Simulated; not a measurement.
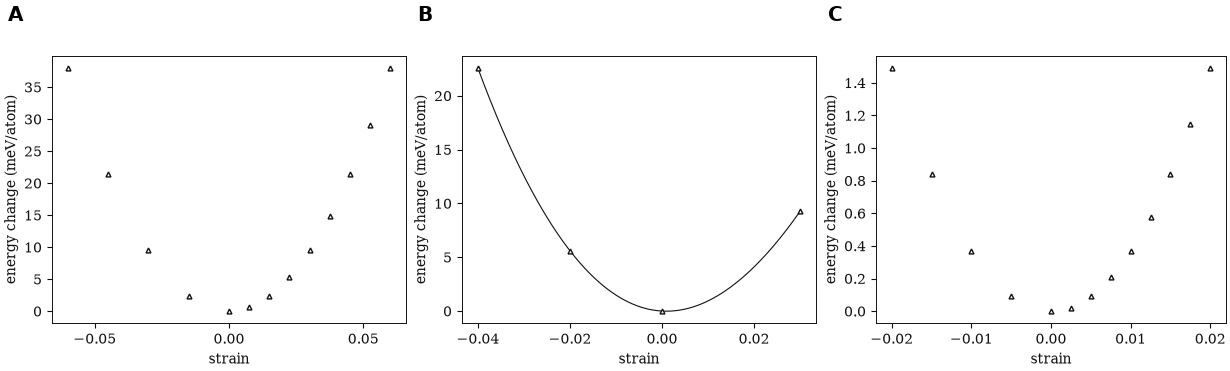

Each panel shows the energy change against strain for one of these solids: Ge, Cmmm (No. 65), 18.7 Å³/atom, strain pattern [0, 0, 1, 0, 0, 0]; WC, P-6m2 (No. 187), 10.3 Å³/atom, strain pattern [0, 0, 0, 0, 1, 0]; ZnS, P6_3mc (No. 186), 19.6 Å³/atom, strain pattern [0, 0, 0, 0, 0, 1].

Method: homogeneous strain of a crystal along one Voigt pattern with engineering shear, fractional coordinates fixed, by plane-wave density functional theory with PAW datasets, free energies less that of the undisturbed cell, pressure positive in compression; scalar-relativistic. Level: r2SCAN, no spin polarisation.

Question: Match the panels to the solids.

Answer: A is WC (energy change from 0.00 meV/atom to 37.97 meV/atom); B is Ge (energy change from 0.00 meV/atom to 22.57 meV/atom); C is ZnS (energy change from 0.00 meV/atom to 1.49 meV/atom).

For WC, limits of the calculation: reference crystal is not relaxed.

For ZnS, limits of the calculation: reference crystal is not relaxed.

Time and hardware: 22 of the runs behind this (r2SCAN single point) needed 9.6 s to 1.7 min of wall time each (median 61 s), on 1 to 2 threads of various AMD EPYC, Arm Neoverse and Intel Xeon processors. The hosts were shared with other jobs. The program was a development build.
